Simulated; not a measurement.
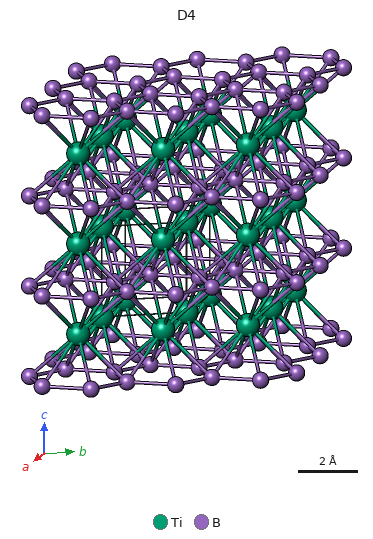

Solid TiB₂ (set up in P6/mmm), relaxed (cell and atoms) with several dispersion corrections. The picture shows the result with D4. A ball-and-stick model of the cell of the calculation, repeated 2 × 2 × 2 with one cell outlined, seen slightly off an axis.

Computed with an electronic-structure code: PBEsol, built-in PAW. Settings: plane-wave cutoff 420 eV; k-point mesh 10 × 10 × 8; occupations fermi-dirac; smearing width 0.05 eV; no spin polarisation; cell and atoms relaxed; force threshold 0.01 eV/Å.

| dispersion correction | volume (Å³/atom) | a (Å) | c (Å) |
| --- | --- | --- | --- |
| D3(BJ) | ? | ? | ? |
| D4 | 8.232 | 3.004 | 3.160 |
| D3(BJ)-ATM | 8.199 | 2.998 | 3.160 |
| none | 8.377 | 3.017 | 3.189 |

> Fill in the missing row.

With D3(BJ) the volume is the smallest of the series, below D3(BJ)-ATM (8.199). The calculation gives 8.145 Å³/atom (a = 2.992 Å, c = 3.152 Å). In order of volume: D3(BJ) < D3(BJ)-ATM < D4 < none; the spread is 2.8 %.

Time and hardware: 4 timed runs behind this (inputs of 3 atoms) took 5.2 to 10 s of wall time each, on 2 threads of Arm Neoverse V1. The hosts were shared with other jobs. The program was a development build.
